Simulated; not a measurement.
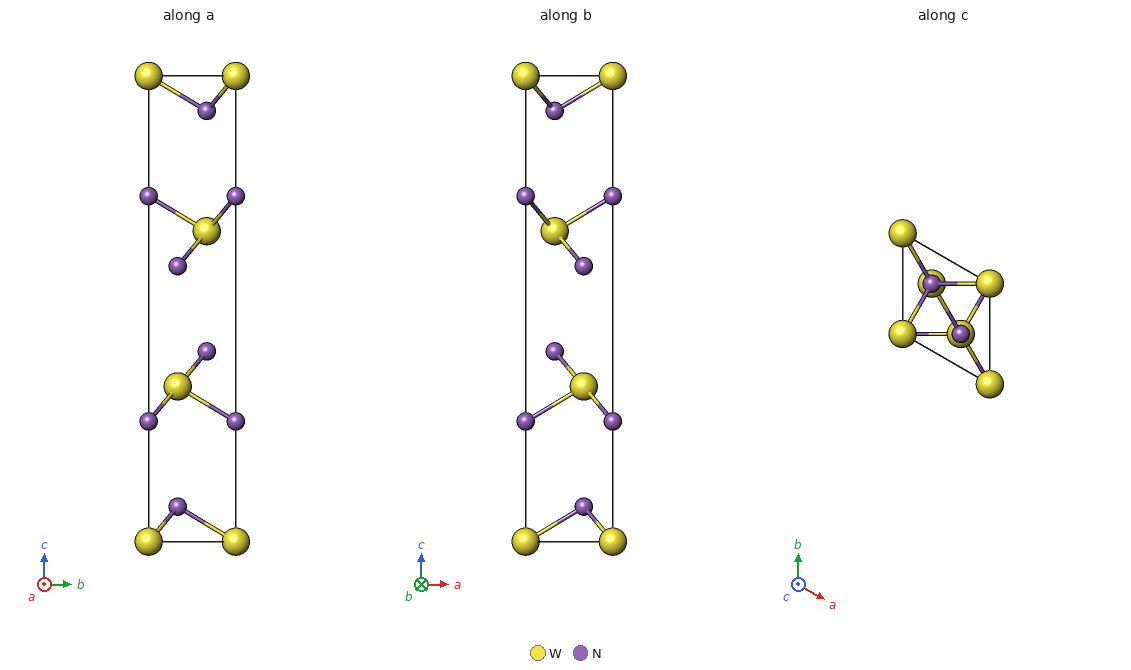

We look at a ball-and-stick model of the crystal along the a axis, along the b axis and along the c axis. The conventional unit cell is drawn as a box.

Size of the cell: a = 2.983 Å, b = 2.983 Å, c = 13.801 Å, α = 90.00°, β = 90.00°, γ = 120.00°.

The composition is WN₂.

Which Bravais lattice does it have?

Answer. Rhombohedral (trigonal R) lattice; the crystal system is trigonal.

Space group?

Answer. R-3m (No. 166), with W on 3a and N on 6c.

Identify the structure type.

Answer. Cadmium chloride (CdCl₂) type.

Which atoms are bonded to N?

Answer. Each N has three W in a trigonal pyramidal arrangement at about 2.0 Å.

Describe the bonded network.

Answer. The contacts within bonding distance build WN2 layers parallel to (001).

Starting structure: a structure as deposited in the Crystallography Open Database. It is drawn as it came out of a relaxation with DFT PBEsol+D3(BJ), scalar-relativistic, plane waves, PAW.

Cost: the PBEsol+D3(BJ) cell relaxation behind this (3 atoms in its input) took 71 s of wall time on one thread of Arm Neoverse V1, with a peak memory of 0.57 GiB. The host was shared with other jobs. The program was a development build.
